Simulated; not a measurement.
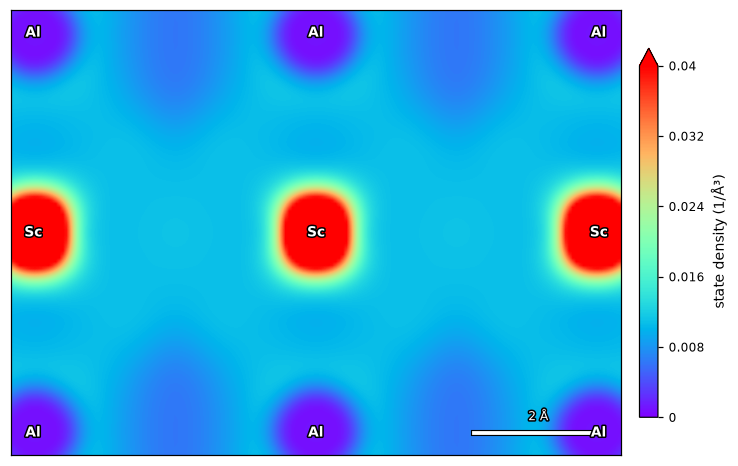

Figure. Sc₃Al. Density of the Kohn–Sham states from −1.2 to 0.0 eV about the Fermi level (the filled states just under the Fermi level), scaled to one electron a cell: a map on the (101) plane of the conventional cell.

Space group Pm-3m; the calculation finds a residual pressure of about −2 GPa at this fixed cell. The cell comes from a database of computed structures, not from a measurement.

Level of theory: DFT PBEsol, scalar-relativistic, plane waves, PAW.

The plotted fields are those of the smooth pseudo-waves, so they aren't physical inside the PAW spheres.

```cif
data_structure
_symmetry_space_group_name_H-M 'P 1'
_symmetry_Int_Tables_number 1
_cell_length_a 4.4320
_cell_length_b 4.4320
_cell_length_c 4.4320
_cell_angle_alpha 90.000
_cell_angle_beta 90.000
_cell_angle_gamma 90.000
_cell_volume 87.06
loop_
_atom_site_label
_atom_site_type_symbol
_atom_site_fract_x
_atom_site_fract_y
_atom_site_fract_z
_atom_site_occupancy
Sc1 Sc 0.50000 0.00000 0.50000 1
Sc2 Sc 0.00000 0.50000 0.50000 1
Sc3 Sc 0.50000 0.50000 0.00000 1
Al1 Al 0.00000 0.00000 0.00000 1
```

**Which atoms and orbitals make up these states?**

Projected on a minimal set of atomic orbitals (Löwdin), they are Sc 3d (70 %) and Al 3p (20 %).
In space (atomic cells sized by Bader volumes) the density divides as Sc about 70 % and Al about 30 %.

Of two timed runs behind this (inputs of 4 atoms), the shorter took 4.9 s of wall time and the longer 21 s, on one thread of Arm Neoverse V2. Launch command: `dft run input.yaml --threads 1 --pin off --max-ram 2560MiB --backend cpu --events-out ev --progress --plain --runs-dir out`. The hosts were shared with other jobs. The program was a development build.
